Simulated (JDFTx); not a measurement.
Geometry relaxation of TiSi (part 1 of 3)

- system: TiSi (Amm2, 2 atoms in the cell)
- method: Kohn-Sham DFT of a periodic cell, TPSS, SG15-PBE-1.2, no spin polarisation (JDFTx 1.7.0 (patched build))

The structure derives from a Materials Project entry.

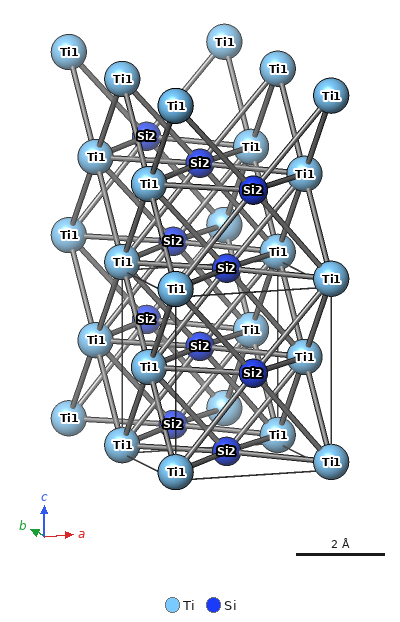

**Figure 1.** The structure as given in the input (ball-and-stick view of the cell 2 times as large as that of the calculation, set on its symmetry axes, repeated 1 × 2 × 2, seen slightly off an axis; atoms are numbered from 1 in the order of the input). An atom can appear more than once, as a periodic image.

Input:
```
lattice \
    7.1789731714     0.0000000000     0.0000000000 \
    0.0000000000     3.4141625202    -3.4141625202 \
    0.0000000000     4.0430331388     4.0430331388
coords-type Cartesian
ion Ti     0.0000000000     0.0000000000     0.3625468676 1
ion Si     3.5894865857     0.0000000000     4.5012219984 1

ion-species pseudo/Ti.upf
ion-species pseudo/Si.upf
elec-cutoff 40 320
elec-ex-corr mgga-TPSS
kpoint-folding 2 3 3
elec-smearing Fermi 0.0018374661
elec-n-bands 14
electronic-SCF nIterations 100 energyDiffThreshold 1e-09
electronic-minimize nIterations 30 energyDiffThreshold 1e-7
forces-output-coords Cartesian
lattice-minimize nIterations 40 energyDiffThreshold 1e-6

dump-name run.$VAR
dump End Ecomponents EigStats BandEigs Kpoints Forces Stress ElecDensity KEdensity
```

Run as:
```bash
jdftx -c 1 -i TiSi.in -o TiSi.out
```

Output:
```
*************** JDFTx 1.7.0 (patched build) ***************

Input parsed successfully to the following command list (including defaults):
[... the input with its defaults ...]

---------- Setting up symmetries ----------

Found 8 point-group symmetries of the bravais lattice
Found 4 space-group symmetries with basis
Applied RMS atom displacement 0 bohrs to make symmetries exact.

---------- Initializing the Grid ----------
R =
[      7.17897            0            0  ]
[            0      3.41416     -3.41416  ]
[            0      4.04303      4.04303  ]
unit cell volume = 198.191
G =
[   0.875221          0         -0  ]
[         -0   0.920165   0.777039  ]
[          0  -0.920165   0.777039  ]
Minimum fftbox size, Smin = [  60  44  44  ]
Chosen fftbox size, S = [  60  48  48  ]

---------- Initializing tighter grid for wavefunction operations ----------
R =
[      7.17897            0            0  ]
[            0      3.41416     -3.41416  ]
[            0      4.04303      4.04303  ]
unit cell volume = 198.191
G =
[   0.875221          0         -0  ]
[         -0   0.920165   0.777039  ]
[          0  -0.920165   0.777039  ]
Minimum fftbox size, Smin = [  44  32  32  ]
Chosen fftbox size, S = [  48  32  32  ]

---------- Exchange Correlation functional ----------
Initalized TPSS mGGA exchange.
Initalized TPSS mGGA correlation.

---------- Setting up pseudopotentials ----------
Width of ionic core gaussian charges (only for fluid interactions / plotting) set to 0

Reading pseudopotential file 'pseudo/Ti.upf':
  'Ti' pseudopotential, 'PBE' functional
  Generated using ONCVPSP code by D. R. Hamann
  12 valence electrons, 0 orbitals, 6 projectors, 602 radial grid points, with lMax = 2
  Core radius for overlap checks: 2.07 bohrs.

Reading pseudopotential file 'pseudo/Si.upf':
  'Si' pseudopotential, 'PBE' functional
  Generated using ONCVPSP code by D. R. Hamann
  4 valence electrons, 0 orbitals, 4 projectors, 602 radial grid points, with lMax = 1
  Core radius for overlap checks: 2.98 bohrs.

Initialized 2 species with 2 total atoms.

Folded 1 k-points by 2x3x3 to 18 k-points.

---------- Setting up k-points, bands, fillings ----------
Adding inversion symmetry to k-mesh for non-inversion-symmetric unit cell.
Reduced to 8 k-points under symmetry.
Computing the number of bands and number of electrons
Calculating initial fillings.
nElectrons:  16.000000   nBands: 14   nStates: 8

----- Setting up reduced wavefunction bases (one per k-point) -----
average nbasis = 2400.611 , ideal nbasis = 2394.792

---------- Setting up ewald sum ----------
Optimum gaussian width for ewald sums = 2.072206 bohr.
Real space sum over 1089 unit cells with max indices [  4  5  5  ]
Reciprocal space sum over 1815 terms with max indices [  7  5  5  ]

---------- Allocating electronic variables ----------
Initializing wave functions:  (No orbitals for LCAO)  bandwidth-limited random numbers

--------- Lattice Minimization ---------

Setting the auxilliary hamiltonian equal to the subspace hamiltonian.

-------- Electronic minimization -----------
Will mix electronic and kinetic density at each iteration.
	FillingsUpdate:  mu: +1.044862777  nElectrons: 16.000000
	FillingsUpdate:  mu: -0.839414316  nElectrons: 16.000000
SCF: Cycle:  0   F: -52.307876213963333   dF: -1.381e+01   |Residual|: 8.712e+00   |deigs|: 2.019e+00
	FillingsUpdate:  mu: -0.507642502  nElectrons: 16.000000
SCF: Cycle:  1   F: -49.399153412875961   dF: +2.909e+00   |Residual|: 1.150e+01   |deigs|: 7.902e-01
	FillingsUpdate:  mu: -2.239236571  nElectrons: 16.000000
SCF: Cycle:  2   F: -39.440360965274721   dF: +9.959e+00   |Residual|: 2.656e+01   |deigs|: 1.508e+00
	FillingsUpdate:  mu: +1.094658930  nElectrons: 16.000000
SCF: Cycle:  3   F: -23.254084328997390   dF: +1.619e+01   |Residual|: 1.600e+01   |deigs|: 3.184e+00
	FillingsUpdate:  mu: +0.680273496  nElectrons: 16.000000
SCF: Cycle:  4   F: -59.817188224734764   dF: -3.656e+01   |Residual|: 4.288e+00   |deigs|: 6.270e-01
	FillingsUpdate:  mu: +0.655725140  nElectrons: 16.000000
SCF: Cycle:  5   F: -60.663229129306224   dF: -8.460e-01   |Residual|: 3.409e+00   |deigs|: 4.562e-02
	FillingsUpdate:  mu: +0.644050911  nElectrons: 16.000000
SCF: Cycle:  6   F: -60.937158588865316   dF: -2.739e-01   |Residual|: 3.111e+00   |deigs|: 2.593e-02
	FillingsUpdate:  mu: +0.541491604  nElectrons: 16.000000
SCF: Cycle:  7   F: -61.594590222228497   dF: -6.574e-01   |Residual|: 9.928e-01   |deigs|: 1.256e-01
	FillingsUpdate:  mu: +0.465163743  nElectrons: 16.000000
SCF: Cycle:  8   F: -61.301091457527725   dF: +2.935e-01   |Residual|: 8.428e-01   |deigs|: 8.947e-02
	FillingsUpdate:  mu: +0.465777234  nElectrons: 16.000000
SCF: Cycle:  9   F: -61.371292584226403   dF: -7.020e-02   |Residual|: 8.600e-01   |deigs|: 1.974e-02
	FillingsUpdate:  mu: +0.481650128  nElectrons: 16.000000
SCF: Cycle: 10   F: -61.540323094194186   dF: -1.690e-01   |Residual|: 5.367e-01   |deigs|: 1.966e-02
	FillingsUpdate:  mu: +0.513233225  nElectrons: 16.000000
SCF: Cycle: 11   F: -61.639869278127868   dF: -9.955e-02   |Residual|: 3.833e-01   |deigs|: 4.882e-02
	FillingsUpdate:  mu: +0.507689223  nElectrons: 16.000000
SCF: Cycle: 12   F: -61.636243417309736   dF: +3.626e-03   |Residual|: 3.075e-01   |deigs|: 7.838e-03
	FillingsUpdate:  mu: +0.491581434  nElectrons: 16.000000
SCF: Cycle: 13   F: -61.658573991864124   dF: -2.233e-02   |Residual|: 1.411e-01   |deigs|: 2.605e-02
	FillingsUpdate:  mu: +0.491009079  nElectrons: 16.000000
SCF: Cycle: 14   F: -61.658700099560868   dF: -1.261e-04   |Residual|: 1.467e-01   |deigs|: 2.339e-03
	FillingsUpdate:  mu: +0.493748440  nElectrons: 16.000000
SCF: Cycle: 15   F: -61.659272153315683   dF: -5.721e-04   |Residual|: 8.948e-02   |deigs|: 2.538e-03
	FillingsUpdate:  mu: +0.495709929  nElectrons: 16.000000
SCF: Cycle: 16   F: -61.659599592977521   dF: -3.274e-04   |Residual|: 4.228e-02   |deigs|: 1.885e-03
	FillingsUpdate:  mu: +0.497054549  nElectrons: 16.000000
SCF: Cycle: 17   F: -61.659682361590441   dF: -8.277e-05   |Residual|: 9.656e-03   |deigs|: 1.591e-03
	FillingsUpdate:  mu: +0.497052659  nElectrons: 16.000000
SCF: Cycle: 18   F: -61.659684965754245   dF: -2.604e-06   |Residual|: 4.930e-03   |deigs|: 4.531e-04
	FillingsUpdate:  mu: +0.497030071  nElectrons: 16.000000
SCF: Cycle: 19   F: -61.659685980785468   dF: -1.015e-06   |Residual|: 3.185e-03   |deigs|: 1.431e-04
	FillingsUpdate:  mu: +0.497139147  nElectrons: 16.000000
SCF: Cycle: 20   F: -61.659686375194063   dF: -3.944e-07   |Residual|: 7.668e-04   |deigs|: 1.288e-04
	FillingsUpdate:  mu: +0.497118316  nElectrons: 16.000000
SCF: Cycle: 21   F: -61.659686423996348   dF: -4.880e-08   |Residual|: 4.006e-04   |deigs|: 4.628e-05
	FillingsUpdate:  mu: +0.497107694  nElectrons: 16.000000
SCF: Cycle: 22   F: -61.659686434970283   dF: -1.097e-08   |Residual|: 1.855e-04   |deigs|: 1.869e-04
	FillingsUpdate:  mu: +0.497092225  nElectrons: 16.000000
SCF: Cycle: 23   F: -61.659686432805934   dF: +2.164e-09   |Residual|: 3.468e-04   |deigs|: 2.836e-04
	FillingsUpdate:  mu: +0.497104279  nElectrons: 16.000000
SCF: Cycle: 24   F: -61.659686438088215   dF: -5.282e-09   |Residual|: 2.129e-05   |deigs|: 2.095e-04
	FillingsUpdate:  mu: +0.497104251  nElectrons: 16.000000
SCF: Cycle: 25   F: -61.659686438263655   dF: -1.754e-10   |Residual|: 3.549e-05   |deigs|: 8.377e-05
	FillingsUpdate:  mu: +0.497103121  nElectrons: 16.000000
SCF: Cycle: 26   F: -61.659686438333246   dF: -6.959e-11   |Residual|: 4.425e-06   |deigs|: 6.600e-05
SCF: Converged (|Delta E|<1.000000e-09 for 2 iters).

Setting wave functions to eigenvectors of Hamiltonian
# Lattice vectors:
R =
[      7.17897            0            0  ]
[            0      3.41416     -3.41416  ]
[            0      4.04303      4.04303  ]
unit cell volume = 198.191

# Strain tensor in Cartesian coordinates:
[            0            0            0  ]
[            0            0            0  ]
[            0            0            0  ]

# Stress tensor in Cartesian coordinates [Eh/a0^3]:
[ -0.000130081            0            0  ]
[            0 -6.90156e-05            0  ]
[            0            0  0.000599751  ]

# Ionic positions in cartesian coordinates:
ion Ti   0.000000000000000   0.000000000000000   0.362546867600000 1
ion Si   3.589486585700000   0.000000000000000   4.501221998400000 1

# Forces in Cartesian coordinates:
force Ti   0.000000000000000   0.000000000000000   0.001139637881023 1
force Si   0.000000000000000   0.000000000000000  -0.001140201947880 1

# Energy components:
   Eewald =      -44.9942790996297006
       EH =       14.4082630022304201
     Eloc =      -41.5378941721966299
      Enl =       -4.6634411111406342
      Exc =       -8.4154080371737798
       KE =       23.5434547814345123
-------------------------------------
     Etot =      -61.6593046364758024
       TS =        0.0003818018574403
-------------------------------------
        F =      -61.6596864383332459

LatticeMinimize: Iter:   0  F: -61.659686438333246  |grad|_K:  2.105e-02

-------- Electronic minimization -----------
Will mix electronic and kinetic density at each iteration.
	FillingsUpdate:  mu: +0.497103121  nElectrons: 16.000000
	FillingsUpdate:  mu: +0.500020469  nElectrons: 16.000000
SCF: Cycle:  0   F: -61.660062917574542   dF: -3.503e-04   |Residual|: 3.896e-02   |deigs|: 1.381e-04
	FillingsUpdate:  mu: +0.498612016  nElectrons: 16.000000
SCF: Cycle:  1   F: -61.660115677240213   dF: -5.276e-05   |Residual|: 1.220e-02   |deigs|: 1.485e-03
	FillingsUpdate:  mu: +0.498435507  nElectrons: 16.000000
SCF: Cycle:  2   F: -61.660122974285734   dF: -7.297e-06   |Residual|: 3.026e-03   |deigs|: 2.159e-04
	FillingsUpdate:  mu: +0.498395980  nElectrons: 16.000000
SCF: Cycle:  3   F: -61.660123413847046   dF: -4.396e-07   |Residual|: 1.337e-03   |deigs|: 4.756e-05
	FillingsUpdate:  mu: +0.498405577  nElectrons: 16.000000
SCF: Cycle:  4   F: -61.660123510254685   dF: -9.641e-08   |Residual|: 4.233e-04   |deigs|: 3.106e-05
	FillingsUpdate:  mu: +0.498397347  nElectrons: 16.000000
SCF: Cycle:  5   F: -61.660123536350675   dF: -2.610e-08   |Residual|: 1.830e-04   |deigs|: 1.738e-05
	FillingsUpdate:  mu: +0.498407942  nElectrons: 16.000000
SCF: Cycle:  6   F: -61.660123546265339   dF: -9.915e-09   |Residual|: 5.136e-05   |deigs|: 2.374e-05
	FillingsUpdate:  mu: +0.498406005  nElectrons: 16.000000
SCF: Cycle:  7   F: -61.660123548407995   dF: -2.143e-09   |Residual|: 2.525e-05   |deigs|: 1.787e-05
	FillingsUpdate:  mu: +0.498407224  nElectrons: 16.000000
SCF: Cycle:  8   F: -61.660123549289686   dF: -8.817e-10   |Residual|: 1.258e-05   |deigs|: 1.019e-04
	FillingsUpdate:  mu: +0.498407293  nElectrons: 16.000000
SCF: Cycle:  9   F: -61.660123549437074   dF: -1.474e-10   |Residual|: 3.989e-06   |deigs|: 3.343e-05
SCF: Converged (|Delta E|<1.000000e-09 for 2 iters).

Setting wave functions to eigenvectors of Hamiltonian
LatticeMinimize: 	Wolfe criterion not satisfied: alpha: 1  (E-E0)/|gdotd0|: -0.986041  gdotd/gdotd0: 0.967358 (taking cubic step)

-------- Electronic minimization -----------
Will mix electronic and kinetic density at each iteration.
	FillingsUpdate:  mu: +0.498407293  nElectrons: 16.000000
	FillingsUpdate:  mu: +0.504164451  nElectrons: 16.000000
SCF: Cycle:  0   F: -61.660711445273421   dF: -1.404e-03   |Residual|: 7.812e-02   |deigs|: 1.586e-04
	FillingsUpdate:  mu: +0.501250588  nElectrons: 16.000000
SCF: Cycle:  1   F: -61.660919263375924   dF: -2.078e-04   |Residual|: 2.429e-02   |deigs|: 2.953e-03
	FillingsUpdate:  mu: +0.500841956  nElectrons: 16.000000
SCF: Cycle:  2   F: -61.660945237669196   dF: -2.597e-05   |Residual|: 6.355e-03   |deigs|: 4.140e-04
	FillingsUpdate:  mu: +0.500725447  nElectrons: 16.000000
SCF: Cycle:  3   F: -61.660946802439661   dF: -1.565e-06   |Residual|: 2.522e-03   |deigs|: 1.040e-04
	FillingsUpdate:  mu: +0.500720947  nElectrons: 16.000000
SCF: Cycle:  4   F: -61.660946996893124   dF: -1.945e-07   |Residual|: 8.232e-04   |deigs|: 1.409e-05
	FillingsUpdate:  mu: +0.500720734  nElectrons: 16.000000
SCF: Cycle:  5   F: -61.660947048462909   dF: -5.157e-08   |Residual|: 3.302e-04   |deigs|: 1.412e-05
	FillingsUpdate:  mu: +0.500722596  nElectrons: 16.000000
SCF: Cycle:  6   F: -61.660947061747166   dF: -1.328e-08   |Residual|: 1.130e-04   |deigs|: 4.387e-06
	FillingsUpdate:  mu: +0.500725274  nElectrons: 16.000000
SCF: Cycle:  7   F: -61.660947067591088   dF: -5.844e-09   |Residual|: 4.882e-05   |deigs|: 2.656e-06
	FillingsUpdate:  mu: +0.500725820  nElectrons: 16.000000
SCF: Cycle:  8   F: -61.660947068452536   dF: -8.614e-10   |Residual|: 2.947e-05   |deigs|: 7.882e-07
	FillingsUpdate:  mu: +0.500726427  nElectrons: 16.000000
SCF: Cycle:  9   F: -61.660947068925232   dF: -4.727e-10   |Residual|: 6.751e-06   |deigs|: 1.219e-06
SCF: Converged (|Delta E|<1.000000e-09 for 2 iters).

Setting wave functions to eigenvectors of Hamiltonian
# Lattice vectors:
R =
[      7.19532            0            0  ]
[            0      3.41829     -3.41829  ]
[            0      4.00072      4.00072  ]
unit cell volume = 196.801

# Strain tensor in Cartesian coordinates:
[   0.00227641            0            0  ]
[            0   0.00120748            0  ]
[            0            0   -0.0104658  ]

# Stress tensor in Cartesian coordinates [Eh/a0^3]:
[ -0.000113983            0            0  ]
[            0 -6.37752e-05            0  ]
[            0            0  0.000531208  ]

# Ionic positions in cartesian coordinates:
ion Ti   0.000000000000000   0.000000000000000   0.362144400236159 1
ion Si   3.597657727245736  -0.000000000000000   4.450721102258857 1

# Forces in Cartesian coordinates:
force Ti   0.000000000000000   0.000000000000000   0.001241630038857 1
force Si   0.000000000000000   0.000000000000000  -0.001240661569470 1

# Energy components:
   Eewald =      -45.0754733665578229
       EH =       14.3936491728026450
     Eloc =      -41.4491958450755362
      Enl =       -4.6639671658885007
      Exc =       -8.4206182129580380
       KE =       23.5549685670959335
-------------------------------------
     Etot =      -61.6606368505813052
       TS =        0.0003102183439245
-------------------------------------
        F =      -61.6609470689252319

LatticeMinimize: Iter:   1  F: -61.660947068925232  |grad|_K:  1.855e-02  alpha:  3.000e+00  linmin: -9.192e-01

-------- Electronic minimization -----------
Will mix electronic and kinetic density at each iteration.
	FillingsUpdate:  mu: +0.500726427  nElectrons: 16.000000
	FillingsUpdate:  mu: +0.556860229  nElectrons: 16.000000
SCF: Cycle:  0   F: -61.636631153569887   dF: -1.805e-01   |Residual|: 8.990e-01   |deigs|: 2.006e-02
	FillingsUpdate:  mu: +0.534223688  nElectrons: 16.000000
SCF: Cycle:  1   F: -61.658331846434983   dF: -2.170e-02   |Residual|: 2.738e-01   |deigs|: 2.820e-02
	FillingsUpdate:  mu: +0.531733710  nElectrons: 16.000000
[... 10 further cycles ...]
SCF: Cycle: 12   F: -61.664130791411289   dF: -3.695e-10   |Residual|: 1.493e-05   |deigs|: 7.405e-06
	FillingsUpdate:  mu: +0.528049457  nElectrons: 16.000000
SCF: Cycle: 13   F: -61.664130791532344   dF: -1.211e-10   |Residual|: 1.112e-05   |deigs|: 7.511e-06
SCF: Converged (|Delta E|<1.000000e-09 for 2 iters).

Setting wave functions to eigenvectors of Hamiltonian
# Lattice vectors:
R =
[       7.3095            0            0  ]
[            0      3.44911     -3.44911  ]
[            0      3.70389      3.70389  ]
unit cell volume = 186.759

# Strain tensor in Cartesian coordinates:
[    0.0181813            0            0  ]
[            0    0.0102364            0  ]
[            0            0   -0.0838839  ]

# Stress tensor in Cartesian coordinates [Eh/a0^3]:
[  2.28942e-05            0            0  ]
[            0 -9.48861e-05            0  ]
[            0            0 -6.43085e-05  ]

# Ionic positions in cartesian coordinates:
ion Ti   0.000000000000000   0.000000000000000   0.364588122618525 1
ion Si   3.654747965565267  -0.000000000000000   4.091188831681963 1

# Forces in Cartesian coordinates:
force Ti   0.000000000000000   0.000000000000000   0.000795490514310 1
force Si   0.000000000000000  -0.000000000000000  -0.000793434486570 1
```
